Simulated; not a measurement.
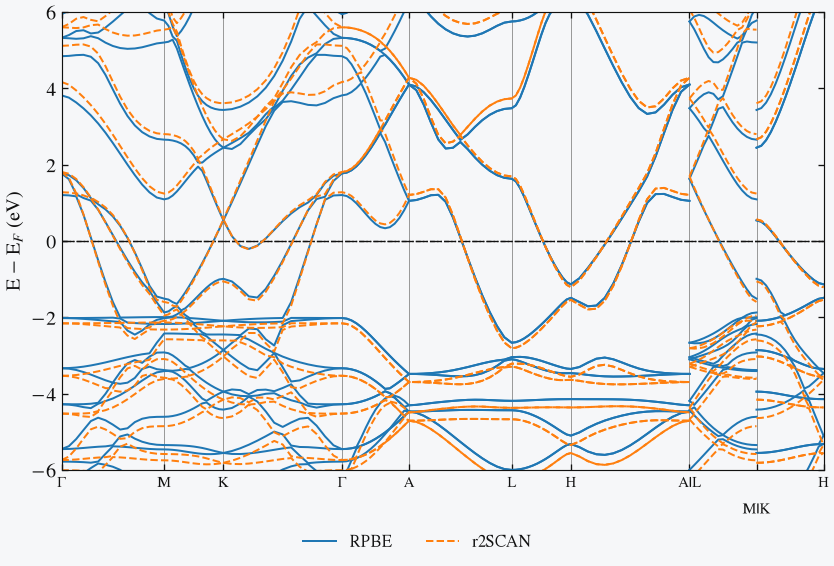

Band structures of NiAs-type PtSn, space group P6_3/mmc (No. 194), 4 atoms in the cell (a = 4.101 Å, c = 5.441 Å (hexagonal axes)), by two methods on the same cell. Each is counted from its own Fermi level.

What changes from one method to the other?

Both give a metal. Levels within 1 eV of the Fermi level in either run differ by 0.04 eV on average and by 0.14 eV at most (between Γ and A). Filled levels 1 to 5 eV under it lie 0.18 eV deeper on average in r2SCAN than in RPBE.

Settings. RPBE: built-in PAW, no spin polarisation, no spin-orbit coupling, 8×8×5 k mesh, 420 eV cutoff, Fermi-Dirac smearing of 0.05 eV. r2SCAN: built-in PAW, no spin polarisation, no spin-orbit coupling, 8×8×5 k mesh, 500 eV cutoff, Fermi-Dirac smearing of 0.05 eV.

Bands are joined in order of energy. The cell is at 10 GPa in RPBE and 4 GPa in r2SCAN. Spin-orbit coupling is left out, which matters for Pt and Sn. The PAW data sets were made with another functional.

Wall time of the runs with 4 atoms in the input: RPBE band structure, 9.4 s on one thread of Intel Xeon at 2.3 GHz; r2SCAN band structure, 40 s on 2 threads of Arm Neoverse N1. Each time covers all that its run computed. The hosts were shared, and the program was a development build.
